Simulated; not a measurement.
System: zincblende GaAs, space group F-43m, 2 atoms in the primitive cell. The cell is scaled uniformly. Method: LDA, built-in PAW set, no spin polarisation, no spin-orbit coupling, 10×10×10 k mesh, 420 eV cutoff.

At a = 5.616 Å the lowest conduction level lies 0.44 eV (Γ) above the valence top at Γ.

Question: How does this level move from a = 5.538 Å to a = 5.765 Å?

Answer: Γ falls by 0.90 eV. A straight line against ln V has a slope of −7.4 eV at Γ. The gap at Γ closes near a = 5.729 Å, by interpolation; on the side of negative values the bands are inverted.

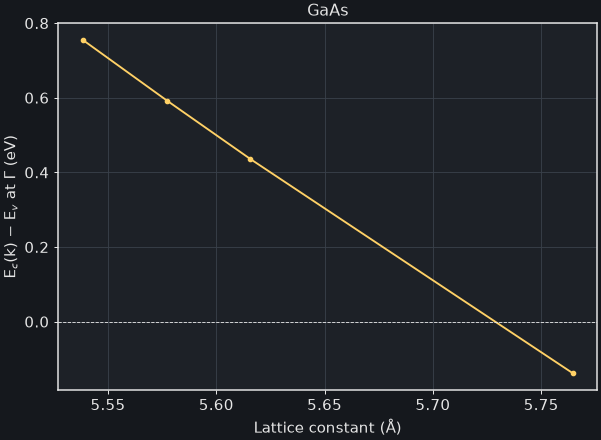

Lowest conduction level at Γ, counted from the valence-band top at Γ. A negative value at Γ means that the s-like level, then filled, lies under the p-like triplet: the bands are inverted and there is no gap.

| cell | Γ (eV) | pressure (GPa) |
| --- | --- | --- |
| a = 5.538 Å | 0.76 | 2.8 |
| a = 5.577 Å | 0.59 | 1.1 |
| a = 5.616 Å | 0.44 | −0.5 |
| a = 5.765 Å | −0.14 | −5.1 |

The PAW data sets were made with another functional. Spin-orbit coupling is left out, which matters for As. LDA, GGA and most meta-GGA functionals understate gaps. Measured GaAs has a positive gap at its own volume; this functional understates it.

Time and hardware: 4 timed runs behind this (inputs of 2 atoms) needed 2.6 to 3.5 s of wall time each, on one thread of Intel Xeon 6975P-C (Granite Rapids). Launch command: `dft run input.yaml --threads 1 --pin off --max-ram 3072MiB --backend cpu --events-out ev --progress --plain --runs-dir out`. The hosts were shared, so the times are rough. The program was a development build.
